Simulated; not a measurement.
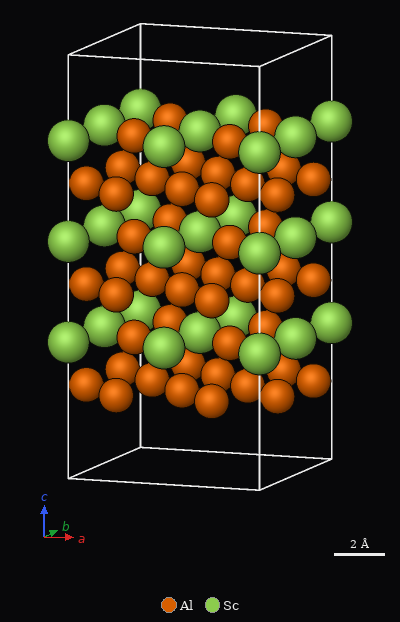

Fig. 1: The input geometry (spheres-only view of the 2 × 2 repeat of the cell, with the vacuum cut short, seen slightly off an axis). An atom can appear more than once, as a periodic image.

ScAl3: geometry relaxation (part 1 of 2)

System: ScAl3 (slab, 12 atoms in the cell).
Method: DFT PBE, scalar-relativistic, plane waves, PAW, no spin polarisation.

The structure derives from a Materials Project entry. It belongs to a series of runs on one base structure; here: (1 0 0) slab, atoms relaxed.

## Output
```
Engine: dft, aarch64-unknown-linux-gnu
Pseudopotentials: kind: paw
Pseudopotential: Al, paw, valence charge 3, recommended cutoff 420 eV (normal), Al.paw
Pseudopotential: Sc, paw, valence charge 11, recommended cutoff 420 eV (normal), Sc.paw
Functional definition: PBE
  parameter kappa = 0.804
  parameter beta = 0.06672455060314922
  exchange = pbe_x(kappa = kappa, mu = beta*pi^2/3)
  correlation = pbe_c(beta = beta)
Crystal: 12 atoms, lattice volume = 425.782 Å³
Basis set: ecut = 420 eV, 8317 PW (Γ), exchange–correlation on 60×60×360 points (8 copies of the dense FFT grid, shifted against one another)
Bands: 42, of which v1, the nominal top of the filled ones, is band 30 counted from 1 (29 counted from 0)
Symmetry: 8 space group operations
Space group: P4mm (ITA 99), of the structure as read, at distance tolerance 7.5e-5 Å
k-points: 15 of 81
Non-local potential: Al, projectors of the file, l = 0: 2, l = 1: 2, l = 2: 1
Non-local potential: Sc, projectors of the file, l = 0: 3, l = 1: 2, l = 2: 3, l = 3: 1
PAW form: soft (Blöchl's): semilocal exchange-correlation on the pseudo side does not see the compensation charge
PAW one-centre angular grid: Al, 110 points (default); XC on 64 Gauss nodes
PAW one-centre angular grid: Sc, 590 points (default); XC on 64 Gauss nodes
Initial density: superposition of atomic densities (neutral atoms: chi_scale 0, normalization atom), corrected by the library's trained network
Initial wavefunctions: pseudopotential atomic-orbital guess
Functional: x = pbe(κ = 0.804, μ = 0.2195149727645171), c = pbe(β = 0.06672455060314922)
SCF iter   1: F=—  HF=-11247.618391 eV  |F-HF|=—  |Δ(HF+E_count)|=         —  Δρ=4.62e-3  dr2=2.39e0  ethr=1.77e-3  p=0.022 e·Å  D=9.24e-3 V/Å  ΔV_dip=-0.23 eV  dr2_dipole=1.66e0  V_vac-E_F(+/−)=3.84/4.08 eV  ⟨swp⟩=10.9  Hψ=3546  notcnv=0
efield: sawtooth ramp at fractional position 0.9800 (placed from the atoms, in the widest stretch of the axis that holds none; the zero of the levels goes with the place), width 0.0400; the density the first Hamiltonian is built on has a dipole p = 0.022 e·Å; the dipole correction subtracts the counter field D = 9.24e-3 V/Å, which shifts the + side's vacuum level by -0.23 eV against the − side's; the planar-averaged density in the ramp window peaks in size at 1.5e-5 e/Å³
preconditioner: auto → LDOS  [metal: Δε(μ)=0.041 eV  Ē_g=5.100 eV  σ=0.100 eV  W_gap=0.23  n_scr=50 (ndim 8)  ℏωp=10.8 eV  f_vac=0.420  D(μ)=4.34/eV (n_scr^D=10)  β→1.0]
SCF iter   2: F=—  HF=-11247.561983 eV  |F-HF|=—  |Δ(HF+E_count)|=   5.64e-2  Δρ=1.65e-3  dr2=1.10e-1  ethr=1.77e-3  p=0.060 e·Å  D=2.53e-2 V/Å  ΔV_dip=-0.64 eV  dr2_dipole=1.53e-2  V_vac-E_F(+/−)=3.68/4.32 eV  ⟨swp⟩=2.0  Hψ=794  notcnv=0  defer=39
SCF iter   3: F=—  HF=-11247.558939 eV  |F-HF|=—  |Δ(HF+E_count)|=   3.04e-3  Δρ=4.67e-4  dr2=9.97e-3  ethr=1.84e-4  p=0.053 e·Å  D=2.23e-2 V/Å  ΔV_dip=-0.56 eV  dr2_dipole=1.84e-3  V_vac-E_F(+/−)=3.76/4.33 eV  ⟨swp⟩=2.0  Hψ=706  notcnv=0  defer=64
SCF iter   4: F=—  HF=-11247.558997 eV  |F-HF|=—  |Δ(HF+E_count)|=   5.83e-5  Δρ=1.13e-4  dr2=3.77e-4  ethr=1.66e-5  p=0.052 e·Å  D=2.23e-2 V/Å  ΔV_dip=-0.56 eV  dr2_dipole=8.91e-5  V_vac-E_F(+/−)=3.76/4.33 eV  ⟨swp⟩=1.3  Hψ=649  notcnv=0  defer=41
iter 5 did not close the SCF: its close was put off for the readings that it lacked (scf_convergence_deferred on its scf_iter line)
SCF iter   5: F=-11247.559016 eV  HF=-11247.559019 eV  |F-HF|=2.96e-6  |Δ(HF+E_count)|=   2.16e-5  Δρ=3.00e-5  dr2=7.11e-6  ethr=6.29e-7  p=0.052 e·Å  D=2.20e-2 V/Å  ΔV_dip=-0.56 eV  dr2_dipole=1.28e-7  V_vac-E_F(+/−)=3.77/4.32 eV  ⟨swp⟩=2.1  Hψ=754  notcnv=0  defer=41
SCF iter   6: F=-11247.559021 eV  HF=-11247.559021 eV  |F-HF|=6.64e-7  |Δ(HF+E_count)|=   2.44e-6  Δρ=8.86e-6  dr2=9.59e-7  ethr=1.19e-8  p=0.052 e·Å  D=2.19e-2 V/Å  ΔV_dip=-0.55 eV  dr2_dipole=7.00e-8  V_vac-E_F(+/−)=3.77/4.32 eV  ⟨swp⟩=23.3  Hψ=6377  notcnv=0
SCF 1 converged in 6 iterations: F = -11247.559021 eV  dr2 = 9.59e-7
  greatest PAW one-centre occupation: 0.998 electrons in one spin orbital (limit 2), on the Sc atom at site 2 (counted from 0), in its partial waves of l = 0
relax step   1: F+E_penalty+E_count = -11247.55902083 eV  Δ(F+E_penalty+E_count) = +0.000e0 eV  max|allowed force component| = 2.784e-1 eV/Å  Δτ_max = 0.0000 Å  (6 SCF iters, dr2 threshold 1.00e-5 eV, accepted)
Initial density: handed on by an earlier stage of this run
Initial wavefunctions: those handed on with the density
iter 1 solved again at ethr=8.42e-4 eV; its pass at ethr=3.10e-3 eV (dr2=5.05e-1 eV) is discarded
SCF iter   1: F=—  HF=-11247.600825 eV  |F-HF|=—  |Δ(HF+E_count)|=         —  Δρ=3.23e-3  dr2=5.10e-1  ethr=8.42e-4  p=0.052 e·Å  D=2.19e-2 V/Å  ΔV_dip=-0.55 eV  dr2_dipole=8.14e-2  V_vac-E_F(+/−)=3.76/4.31 eV  ⟨swp⟩=1.1  Hψ=2200  notcnv=0  defer=69
efield: sawtooth ramp at fractional position 0.9800 (handed on by an earlier solve), width 0.0400; the density the first Hamiltonian is built on has a dipole p = 0.052 e·Å; the dipole correction subtracts the counter field D = 2.19e-2 V/Å, which shifts the + side's vacuum level by -0.55 eV against the − side's; the planar-averaged density in the ramp window peaks in size at 1.2e-6 e/Å³
preconditioner: auto → LDOS  [metal: Δε(μ)=0.013 eV  Ē_g=5.016 eV  σ=0.100 eV  W_gap=0.07  n_scr=50 (ndim 8)  ℏωp=10.8 eV  f_vac=0.410  D(μ)=4.53/eV (n_scr^D=10)  β→1.0]
SCF iter   2: F=—  HF=-11247.582222 eV  |F-HF|=—  |Δ(HF+E_count)|=   1.86e-2  Δρ=1.71e-3  dr2=8.36e-2  ethr=8.42e-4  p=0.056 e·Å  D=2.36e-2 V/Å  ΔV_dip=-0.60 eV  dr2_dipole=1.09e-4  V_vac-E_F(+/−)=3.76/4.36 eV  ⟨swp⟩=2.5  Hψ=764  notcnv=0  defer=69
SCF iter   3: F=—  HF=-11247.576373 eV  |F-HF|=—  |Δ(HF+E_count)|=   5.85e-3  Δρ=5.70e-4  dr2=6.66e-3  ethr=1.39e-4  p=0.055 e·Å  D=2.33e-2 V/Å  ΔV_dip=-0.59 eV  dr2_dipole=6.31e-4  V_vac-E_F(+/−)=3.71/4.30 eV  ⟨swp⟩=2.0  Hψ=834  notcnv=0  defer=69
SCF iter   4: F=—  HF=-11247.575761 eV  |F-HF|=—  |Δ(HF+E_count)|=   6.12e-4  Δρ=1.20e-4  dr2=3.63e-4  ethr=1.11e-5  p=0.055 e·Å  D=2.34e-2 V/Å  ΔV_dip=-0.59 eV  dr2_dipole=7.73e-5  V_vac-E_F(+/−)=3.70/4.29 eV  ⟨swp⟩=2.1  Hψ=780  notcnv=0  defer=69
SCF iter   5: F=—  HF=-11247.575862 eV  |F-HF|=—  |Δ(HF+E_count)|=   1.01e-4  Δρ=4.10e-5  dr2=1.36e-5  ethr=6.05e-7  p=0.055 e·Å  D=2.36e-2 V/Å  ΔV_dip=-0.60 eV  dr2_dipole=6.99e-8  V_vac-E_F(+/−)=3.69/4.29 eV  ⟨swp⟩=2.2  Hψ=784  notcnv=0  defer=70
iter 6 did not close the SCF: its close was put off until two iterations running show no level that it waits for move by more than its bar (scf_convergence_deferred on its scf_iter line)
SCF iter   6: F=-11247.575866 eV  HF=-11247.575865 eV  |F-HF|=1.81e-7  |Δ(HF+E_count)|=   3.20e-6  Δρ=1.07e-5  dr2=1.46e-6  ethr=8.07e-9  p=0.056 e·Å  D=2.37e-2 V/Å  ΔV_dip=-0.60 eV  dr2_dipole=8.28e-8  V_vac-E_F(+/−)=3.69/4.29 eV  ⟨swp⟩=24.9  Hψ=7011  notcnv=0
iter 7 did not close the SCF: its close was put off until two iterations running show no level that it waits for move by more than its bar (scf_convergence_deferred on its scf_iter line)
SCF iter   7: F=-11247.575866 eV  HF=-11247.575866 eV  |F-HF|=5.75e-8  |Δ(HF+E_count)|=   9.12e-7  Δρ=3.65e-6  dr2=2.06e-7  ethr=2.43e-9  p=0.056 e·Å  D=2.37e-2 V/Å  ΔV_dip=-0.60 eV  dr2_dipole=4.04e-8  V_vac-E_F(+/−)=3.69/4.29 eV  ⟨swp⟩=11.3  Hψ=4785  notcnv=0
SCF iter   8: F=-11247.575866 eV  HF=-11247.575866 eV  |F-HF|=1.63e-8  |Δ(HF+E_count)|=   1.05e-7  Δρ=1.10e-6  dr2=1.70e-8  ethr=3.44e-10  p=0.056 e·Å  D=2.38e-2 V/Å  ΔV_dip=-0.60 eV  dr2_dipole=8.31e-9  V_vac-E_F(+/−)=3.69/4.29 eV  ⟨swp⟩=9.1  Hψ=4332  notcnv=0
SCF 2 converged in 8 iterations: F = -11247.575866 eV  dr2 = 1.70e-8
relax step   2: F+E_penalty+E_count = -11247.57586634 eV  Δ(F+E_penalty+E_count) = -1.685e-2 eV  max|allowed force component| = 1.900e-1 eV/Å  Δτ_max = 0.1140 Å  (8 SCF iters, dr2 threshold 4.84e-6 eV, accepted)
SCF iter   1: F=—  HF=-11247.595160 eV  |F-HF|=—  |Δ(HF+E_count)|=         —  Δρ=1.65e-3  dr2=1.51e-1  ethr=2.13e-3  p=0.056 e·Å  D=2.38e-2 V/Å  ΔV_dip=-0.60 eV  dr2_dipole=2.22e-2  V_vac-E_F(+/−)=3.69/4.29 eV  ⟨swp⟩=2.8  Hψ=1207  notcnv=0  defer=65
efield: sawtooth ramp at fractional position 0.9800 (handed on by an earlier solve), width 0.0400; the density the first Hamiltonian is built on has a dipole p = 0.056 e·Å; the dipole correction subtracts the counter field D = 2.38e-2 V/Å, which shifts the + side's vacuum level by -0.60 eV against the − side's; the planar-averaged density in the ramp window peaks in size at 1.4e-6 e/Å³
preconditioner: auto → LDOS  [insulator: Δε(μ)=0.128 eV  Ē_g=5.054 eV  σ=0.100 eV  W_gap=0.52  n_scr=50 (ndim 8)  ℏωp=10.8 eV  f_vac=0.417  D(μ)=4.45/eV (n_scr^D=10)  ε∞_Penn≈5.6  β→1.0]
SCF iter   2: F=—  HF=-11247.589926 eV  |F-HF|=—  |Δ(HF+E_count)|=   5.23e-3  Δρ=7.03e-4  dr2=1.77e-2  ethr=2.52e-4  p=0.056 e·Å  D=2.36e-2 V/Å  ΔV_dip=-0.60 eV  dr2_dipole=9.99e-5  V_vac-E_F(+/−)=3.67/4.26 eV  ⟨swp⟩=1.3  Hψ=756  notcnv=0  defer=63
SCF iter   3: F=—  HF=-11247.588621 eV  |F-HF|=—  |Δ(HF+E_count)|=   1.31e-3  Δρ=2.09e-4  dr2=1.26e-3  ethr=2.94e-5  p=0.056 e·Å  D=2.36e-2 V/Å  ΔV_dip=-0.60 eV  dr2_dipole=3.21e-4  V_vac-E_F(+/−)=3.70/4.30 eV  ⟨swp⟩=2.1  Hψ=782  notcnv=0  defer=63
SCF iter   4: F=—  HF=-11247.588753 eV  |F-HF|=—  |Δ(HF+E_count)|=   1.32e-4  Δρ=5.55e-5  dr2=9.41e-5  ethr=2.11e-6  p=0.056 e·Å  D=2.37e-2 V/Å  ΔV_dip=-0.60 eV  dr2_dipole=2.64e-5  V_vac-E_F(+/−)=3.70/4.30 eV  ⟨swp⟩=2.1  Hψ=743  notcnv=0  defer=63
iter 5 did not close the SCF: its close was put off until two iterations running show no level that it waits for move by more than its bar (scf_convergence_deferred on its scf_iter line)
SCF iter   5: F=-11247.588754 eV  HF=-11247.588754 eV  |F-HF|=2.43e-7  |Δ(HF+E_count)|=   1.23e-6  Δρ=1.23e-5  dr2=1.64e-6  ethr=3.76e-9  p=0.056 e·Å  D=2.36e-2 V/Å  ΔV_dip=-0.60 eV  dr2_dipole=3.69e-8  V_vac-E_F(+/−)=3.71/4.30 eV  ⟨swp⟩=22.7  Hψ=6561  notcnv=0
SCF iter   6: F=-11247.588755 eV  HF=-11247.588755 eV  |F-HF|=1.90e-8  |Δ(HF+E_count)|=   6.42e-7  Δρ=4.78e-6  dr2=1.73e-7  ethr=2.74e-9  p=0.056 e·Å  D=2.36e-2 V/Å  ΔV_dip=-0.60 eV  dr2_dipole=4.86e-11  V_vac-E_F(+/−)=3.71/4.30 eV  ⟨swp⟩=11.0  Hψ=4719  notcnv=0
SCF 3 converged in 6 iterations: F = -11247.588755 eV  dr2 = 1.73e-7
relax step   3: F+E_penalty+E_count = -11247.58875474 eV  Δ(F+E_penalty+E_count) = -1.289e-2 eV  max|allowed force component| = 1.048e-2 eV/Å  Δτ_max = 0.0572 Å  (6 SCF iters, dr2 threshold 2.26e-6 eV, accepted)
iter 1 solved again at ethr=2.78e-10 eV; its pass at ethr=3.10e-3 eV (dr2=1.67e-7 eV) is discarded
SCF iter   1: F=—  HF=-11247.588661 eV  |F-HF|=—  |Δ(HF+E_count)|=         —  Δρ=4.83e-6  dr2=1.67e-7  ethr=2.78e-10  p=0.056 e·Å  D=2.36e-2 V/Å  ΔV_dip=-0.60 eV  dr2_dipole=5.24e-9  V_vac-E_F(+/−)=3.71/4.30 eV  ⟨swp⟩=1.0  Hψ=1620  notcnv=0
efield: sawtooth ramp at fractional position 0.9800 (handed on by an earlier solve), width 0.0400; the density the first Hamiltonian is built on has a dipole p = 0.056 e·Å; the dipole correction subtracts the counter field D = 2.36e-2 V/Å, which shifts the + side's vacuum level by -0.60 eV against the − side's; the planar-averaged density in the ramp window peaks in size at 1.3e-6 e/Å³
preconditioner: auto → LDOS  [insulator: Δε(μ)=0.124 eV  Ē_g=5.047 eV  σ=0.100 eV  W_gap=0.52  n_scr=50 (ndim 8)  ℏωp=10.8 eV  f_vac=0.415  D(μ)=4.42/eV (n_scr^D=10)  ε∞_Penn≈5.6  β→1.0]
SCF iter   2: F=-11247.588755 eV  HF=-11247.588755 eV  |F-HF|=4.74e-8  |Δ(HF+E_count)|=   9.35e-5  Δρ=3.42e-6  dr2=8.28e-8  ethr=1.67e-10  p=0.056 e·Å  D=2.36e-2 V/Å  ΔV_dip=-0.60 eV  dr2_dipole=8.82e-10  V_vac-E_F(+/−)=3.71/4.30 eV  ⟨swp⟩=9.2  Hψ=4542  notcnv=0
SCF 4 converged in 2 iterations: F = -11247.588755 eV  dr2 = 8.28e-8
relax step   4: F+E_penalty+E_count = -11247.58875477 eV  Δ(F+E_penalty+E_count) = -3.105e-8 eV  max|allowed force component| = 1.047e-2 eV/Å  Δτ_max = 0.0000 Å  (2 SCF iters, accepted)
```

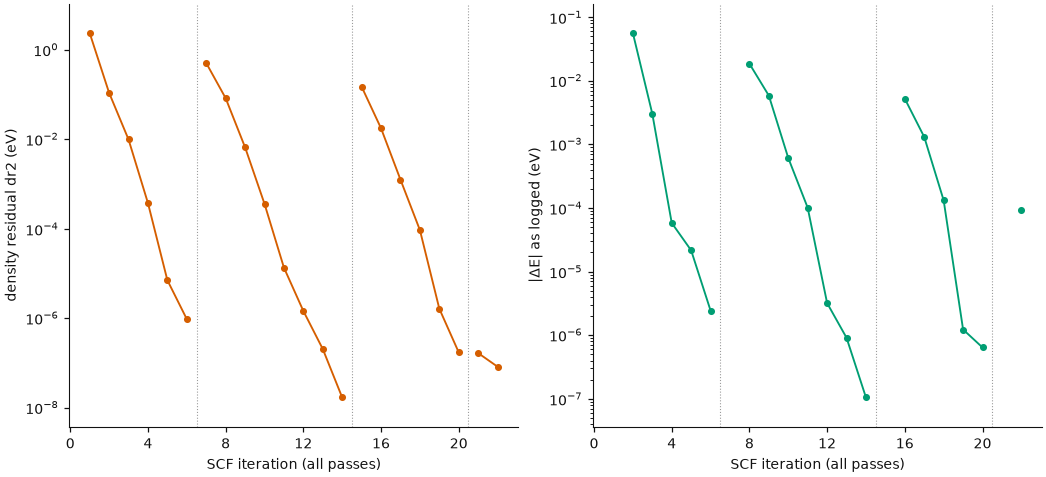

Fig. 2: Convergence of the self-consistent field: density residual dr2 and size of the energy change against the SCF iteration. The dotted lines part the SCF passes of the relaxation: geometry steps, rejected trials and re-solves on a re-selected basis. The passes take 6, 8, 6 and 2 iterations.

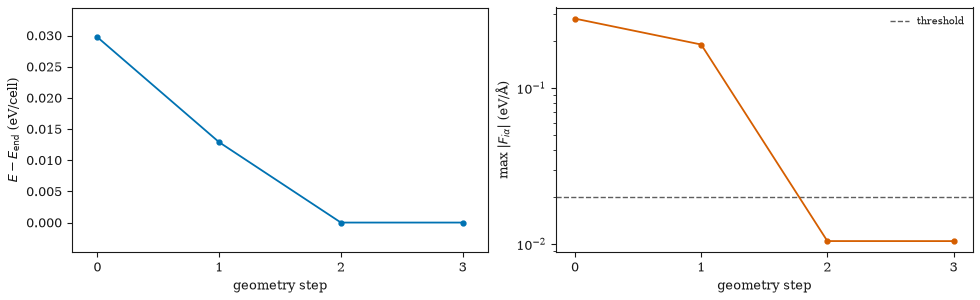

Fig. 3: Progress of the relaxation, step by step (the first geometry is step 0 here and step 1 in the log).

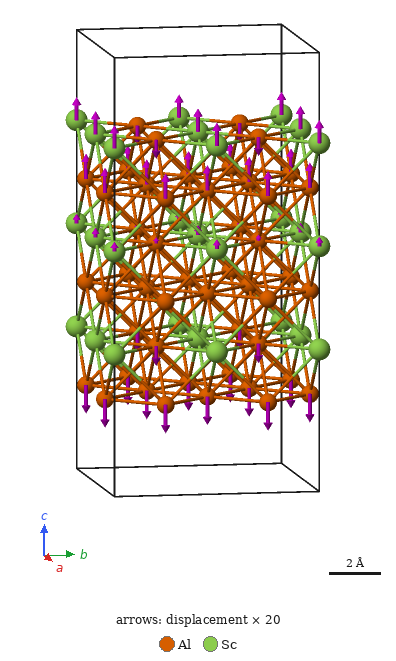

Fig. 4: The starting structure with the displacements as pink arrows, magnified 20 times (ball-and-stick view of the 2 × 2 repeat of the cell, with the vacuum cut short, seen slightly off an axis). The energy falls by 29.7 meV per cell of the calculation in 3 geometry steps. Largest force component: 0.28 eV/Å at the start, 0.01 eV/Å at the end. The largest moves, 0.057 Å, are those of Al1 and Al2. Largest moves by element: Al 0.057 Å, Sc 0.046 Å. The cell stays as it was. Among the contacts that change: Al10–Al12 2.903 → 2.842 Å, Al1–Sc3 2.903 → 2.950 Å, Al4–Al5 2.903 → 2.932 Å, Al1–Al4 2.903 → 2.915 Å. (Atoms are counted from 1 in the order of the input.)

Cost: the PBE relaxation behind this (12 atoms in its input) took 2.6 min of wall time on one thread of Arm Neoverse V1, with a peak memory of 0.61 GiB. Command: `dft run input.yaml --threads 1 --pin off --max-ram 2560MiB --backend cpu --events-out ev --progress --plain --runs-dir out`. The host was shared with other jobs. The program was a development build.
